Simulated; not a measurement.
**A series of single points on HfN**

System: HfN (I4/mmm, 2 atoms in the cell).
Method: DFT PBE, scalar-relativistic, plane waves, PAW, no spin polarisation.

The 5 runs differ only in the geometry, by a strain of the cell at fixed fractional positions. Against run 3, the strain is εxx = η and εyy = η. The structure derives from an entry of the Crystallography Open Database.

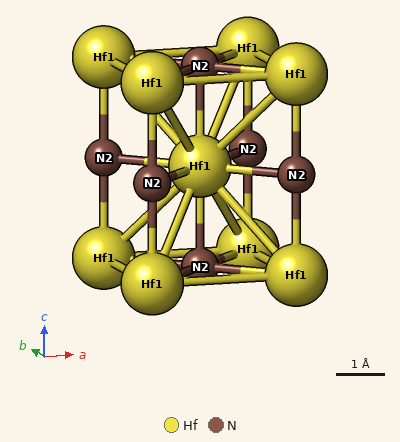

Figure 1. The structure of run 3 (ball-and-stick view of the cell 2 times as large as that of the calculation, set on its symmetry axes, seen slightly off an axis; atoms are numbered from 1 in the order of the input). An atom can appear more than once, as a periodic image.

## Input of run 3
```yaml
crystal:
  lattice:
    - [0.0, 2.2738965586, 2.1602017307]
    - [2.2738965586, 0.0, 2.1602017307]
    - [2.2738965586, 2.2738965586, 0.0]
  atoms:
    - { symbol: Hf, position: [0.0, 0.0, 0.0] }
    - { symbol: "N", position: [0.5, 0.5, 0.5] }
basis:
  ecutwfc: 420
kpoints:
  mp_grid: { grid: [22, 22, 22] }
hamiltonian:
  xc: pbe
scf:
  occupations: { method: gaussian, width: 0.15 }
output:
  forces: true
  stress: true
  eigenvalues: true
```

Command:
```bash
dft run input.yaml --threads 2 --pin off --max-ram 5120MiB --backend cpu --events-out ev --progress --plain --runs-dir out
```

Lattice vectors (Å) and fractional positions of run 3:
```
   0.000000    2.273897    2.160202
   2.273897    0.000000    2.160202
   2.273897    2.273897    0.000000
Hf  0.000000  0.000000  0.000000
N   0.500000  0.500000  0.500000
```

Run 4 differs from it as follows:
```diff
-    - [0.0, 2.2738965586, 2.1602017307]
-    - [2.2738965586, 0.0, 2.1602017307]
-    - [2.2738965586, 2.2738965586, 0.0]
+    - [0.0, 2.3307439726, 2.1602017307]
+    - [2.3307439726, 0.0, 2.1602017307]
+    - [2.3307439726, 2.3307439726, 0.0]
```

## Results, with one run withheld

| run | strain parameter η (%) | free energy per atom, from the lowest run given (meV) | pressure (GPa) |
| --- | --- | --- | --- |
| 1 | −5.0000 | 192.62 | 56.18 |
| 2 | −2.5000 | 55.32 | 33.88 |
| 3 | 0.0000 | 0.00 | 16.95 |
| 4 | 2.5000 | ? | ? |
| 5 | 5.0000 | 61.72 | −5.31 |

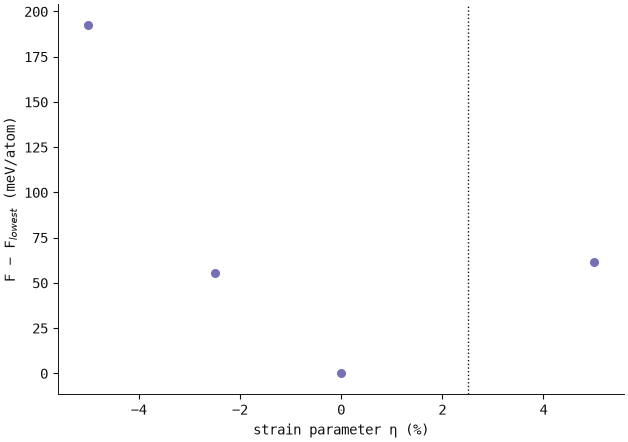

Figure 2. Free energy per atom of the runs given; the dotted line marks run 4.

What should run 4 give?

A quadratic polynomial in the coordinate, fitted to the 4 runs given, misses them by at most 5.35 meV per atom. With x = η + 0.6250, it reads F = 6.0399 − 19.348 x + 5.2206 x² (meV per atom). At run 4 it gives −3.44 meV per atom, and the run itself gives 7.18. The fit has its minimum at η = 1.2280 %. The fit misses that run by 10.62 meV per atom.

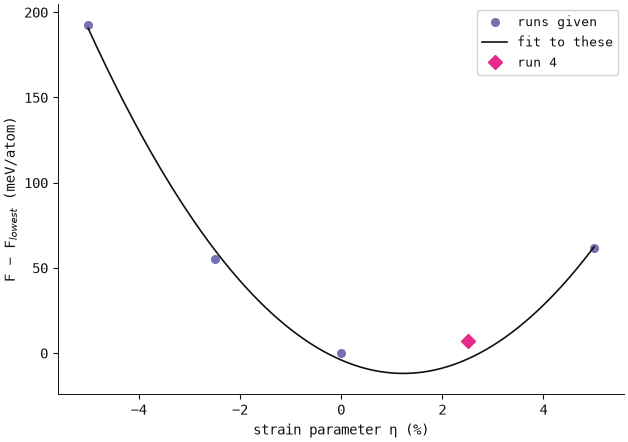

Figure 3. The fit and the withheld run.

## Output, shortened to warnings, some set-up lines, iterations and results (run 4)
```
Basis set: ecut = 420 eV, 483 PW (Γ), exchange–correlation on 48×48×48 points (8 copies of the dense FFT grid, shifted against one another)
Symmetry: 16 space group operations
k-points: 834 of 10648
Initial density: superposition of atomic densities (neutral atoms: chi_scale 0, normalization atom), corrected by the library's trained network
[...]
SCF iter   1: F=—  HF=-16108.550849 eV  |F-HF|=—  |Δ(HF+E_count)|=         —  Δρ=5.39e-3  dr2=7.92e-3  ethr=1.77e-3  ⟨swp⟩=4.7  Hψ=67110  notcnv=0
SCF iter   2: F=—  HF=-16108.548876 eV  |F-HF|=—  |Δ(HF+E_count)|=   1.97e-3  Δρ=1.49e-3  dr2=4.16e-4  ethr=2.56e-5  ⟨swp⟩=1.8  Hψ=25424  notcnv=0
SCF iter   3: F=—  HF=-16108.548754 eV  |F-HF|=—  |Δ(HF+E_count)|=   1.22e-4  Δρ=7.74e-4  dr2=8.02e-5  ethr=1.34e-6  ⟨swp⟩=2.8  Hψ=27440  notcnv=0
SCF iter   4: F=—  HF=-16108.548748 eV  |F-HF|=—  |Δ(HF+E_count)|=   6.38e-6  Δρ=3.13e-4  dr2=1.19e-5  ethr=2.59e-7  ⟨swp⟩=2.0  Hψ=29448  notcnv=0
SCF iter   5: F=—  HF=-16108.548729 eV  |F-HF|=—  |Δ(HF+E_count)|=   1.88e-5  Δρ=8.37e-5  dr2=8.26e-7  ethr=3.84e-8  ⟨swp⟩=2.9  Hψ=32031  notcnv=0
SCF iter   6: F=-16108.548729 eV  HF=-16108.548729 eV  |F-HF|=1.36e-9  |Δ(HF+E_count)|=   1.89e-7  Δρ=1.23e-5  dr2=2.67e-8  ethr=3.23e-10  ⟨swp⟩=7.0  Hψ=84841  notcnv=0
SCF 1 converged in 6 iterations: F = -16108.548729 eV  dr2 = 2.67e-8
SCF converged after 6 iterations
Free energy (F): -16108.548729 eV
Harris-Foulkes:  -16108.548729 eV  (|F-HF|=1.36e-9)
Internal energy: -16108.541705 eV  (E = F + TS)
E sigma→0 (E₀):  -16108.545217 eV
Entropy (-TS):   -0.007023 eV (-3.512 meV/atom)
Fermi energy:    23.490628 eV
--- Per-component energies (eV) ---
  E_band       = 168.667985
  E_kinetic    = 556.734908
  E_local      = -4780.580176  (includes V_loc(G=0)·N_el)
  E_nonlocal   = -1198.419424
  E_hartree    = 2265.596597
  E_xc         = -361.593008
  E_vxc        = -344.773981  (∫ρ·V_xc dr)
  E_paw        = -7054.710298  (= ΣΔE_a)
  E_vpaw       = 1404.514688  (= ΣTr[D̂ρ^β])
  E_aug_tail   = 0.000095  (compensation charges beyond the density's cutoff)
  E_ewald      = -5535.570400
  E_smearing   = -0.007023  (= −TS)
  E_closure    = 0.000000  (closes the sum)
  Σ components = -16108.548729   (vs F -16108.548729, Δ=0.00e0)
--- Forces (eV/Å), atoms counted from 1 ---
  atom   1  Hf     0.00000000     0.00000000     0.00000000
  atom   2  N      0.00000000     0.00000000     0.00000000
  max |Σ_I F_I| component: 1.26e-29 eV/Å
--- Stress (GPa, compression-positive) ---
       -9.282405       0.000000       0.000000
        0.000000      -9.282405       0.000000
        0.000000      -0.000000      31.103118
  P = ⅓ Tr σ = 4.1794 GPa (41.794 kbar)
```

Notes: Spin–orbit coupling is left out, which matters for Hf. The cell holds an odd number of electrons but the run has no spin polarisation.

Timing: 5 timed runs behind this (PBE single point; inputs of 2 atoms) took 4.1 to 8.9 s of wall time each (median 7.8 s), on 2 threads of virtual AMD Turin (Zen 5). The hosts were shared, so the times are rough. The program was a development build.
